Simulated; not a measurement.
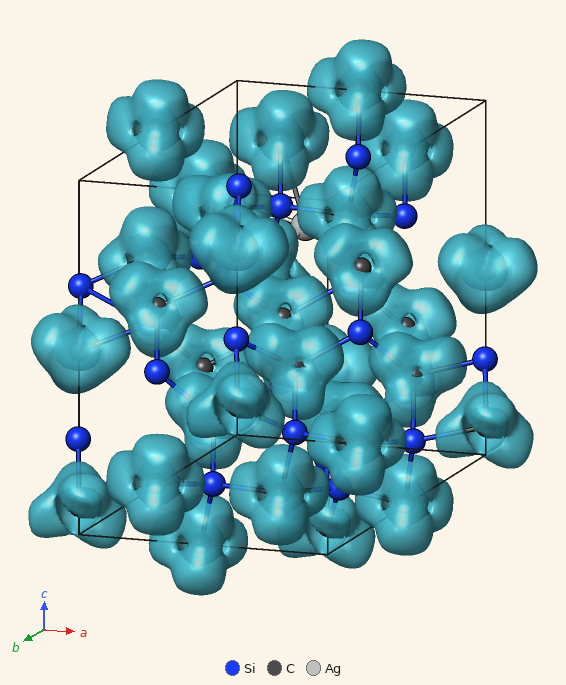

Figure. Si₁₆AgC₁₆ (cell charge +1, with a compensating background) (cell with a defect). Isosurface of the electron localisation function at 0.7 (cyan), seen at an oblique angle. Core shells and regions of very low density are left out. Sticks mark near contacts.

Computed with DFT PBE, scalar-relativistic, plane waves, PAW.

```
Si C Ag
1.0
     3.09412   -5.35917    0.00000
    -6.18824    0.00000    0.00000
     0.00000    0.00000  -10.12934
Si C Ag
16 16 1
Cartesian
  -0.0076 -1.8295 -0.7512
  1.4355 -4.3990 -0.8000
  -3.1016 -1.7456 -0.6762
  -1.4511 -4.3990 -0.7993
  -1.6478 -0.9290 -5.6200
  -0.0074 -3.5487 -5.7106
  -4.5549 -0.9291 -5.6199
  -3.1014 -3.4941 -5.6139
  -1.5501 -2.6514 -3.2126
  -0.0075 -5.3314 -3.2200
  -4.6530 -2.6513 -3.2126
  -3.1016 -5.3405 -2.7308
  -1.5285 -2.6051 -8.2206
  -0.0073 -5.3026 -8.2370
  -4.6745 -2.6050 -8.2205
  -0.0069 -0.0643 -7.1387
  -0.0075 -1.8483 -2.6421
  1.4713 -4.3996 -2.6622
  -3.1016 -1.7570 -2.5808
  -1.4862 -4.3995 -2.6618
  -1.6141 -0.8768 -7.5208
  -0.0073 -3.5260 -7.6110
  -4.5884 -0.8768 -7.5207
  -3.1013 -3.4073 -7.4833
  -0.0072 -0.0107 -5.2653
  1.5377 -2.6755 -5.0613
  -0.0073 -5.3245 -5.0639
  -1.5524 -2.6754 -5.0613
  -0.0076 -0.0178 -0.8160
  -4.6577 -2.6266 -0.0261
  -0.0076 -5.3269 -0.0249
  -1.5457 -2.6267 -0.0260
  -3.1034 -4.6659 -9.1450
```

> Describe the localisation domains.

The ELF exceeds this value in 16 regions on C in which the atom's valence shell and bonds are merged, counted in one cell of 33 atoms. Any copies at cell faces, edges or corners count once. Profiles from the grid: Si–C (1.81 Å): the ELF peaks at about 0.90 between the atoms. Ag–C (1.94 Å): the ELF peaks at about 0.70 in the valence shell of C, 0.6 Å from its nucleus, and is about 0.25 at the midpoint.

> Metal or insulator at this level of theory?

It is gapped, with a Kohn–Sham gap of 1.7 eV on the k-point mesh (the band edges may lie off the mesh, which would make the gap smaller).

Timing: a run of the PBE relaxation behind this (33 atoms in its input) took 38 s (wall time) on 4 threads of AMD EPYC 9R45 (Zen 5), with a peak memory of 1.3 GiB. Launch command: `dft run input.yaml --threads 4 --pin off --max-ram 8192MiB --backend cpu --events-out ev --progress --plain --runs-dir out`. The host was shared with other jobs. The program was a development build.
